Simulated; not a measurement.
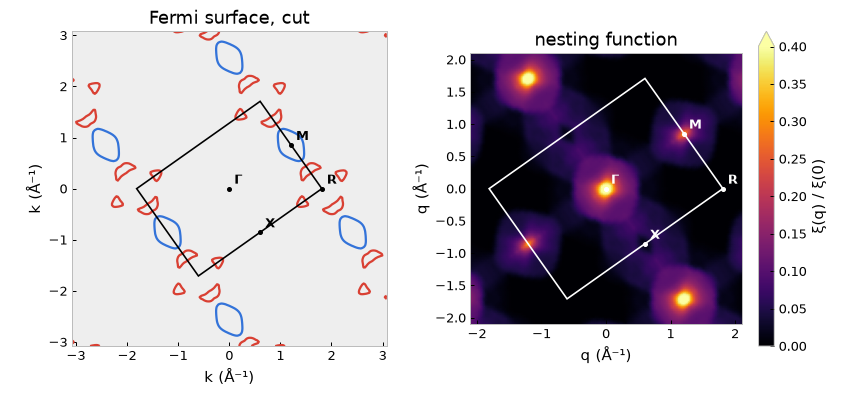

GaIr in space group Pm-3m: a cut of the Fermi surface and the nesting function ξ(q) = Σ δ(ε_k) δ(ε_k+q) over all sheets (each δ a Gaussian as wide as the level changes between mesh points, at least 0.03 eV; heights depend on it), both in the plane through Γ, R and M.

Method: DFT PBE, spin-orbit coupling, plane waves, PAW; levels and slopes on a dense k mesh at the converged density. Non-magnetic. With an inversion centre and no moment every band is doubly degenerate; a pair is shown and named once. k mesh for the levels: 28×28×28. Cell and positions as given, without relaxation (residual pressure 13 GPa). Sheets, masses and frequencies are those of this strained cell.

Where is the strongest nesting away from q = 0?

Answer. The highest maximum lies at M, at q = (0.00, −0.50, −0.50) in units of the primitive reciprocal vectors. It reaches 0.36 of the value at q = 0, against a mean of 0.04. A peak of ξ alone doesn't prove an instability there.

Necks and pockets thinner than about two mesh steps aren't resolved, so separate pockets may in truth be joined.

Cost: the run behind this (2 atoms in its input) needed 80 s of wall time on one thread of Intel Xeon 6975P-C (Granite Rapids). Command: `dft run input.yaml --threads 1 --pin off --max-ram 3072MiB --backend cpu --events-out ev --progress --plain --runs-dir out`. The host was shared, so the time is rough. The program was a development build.
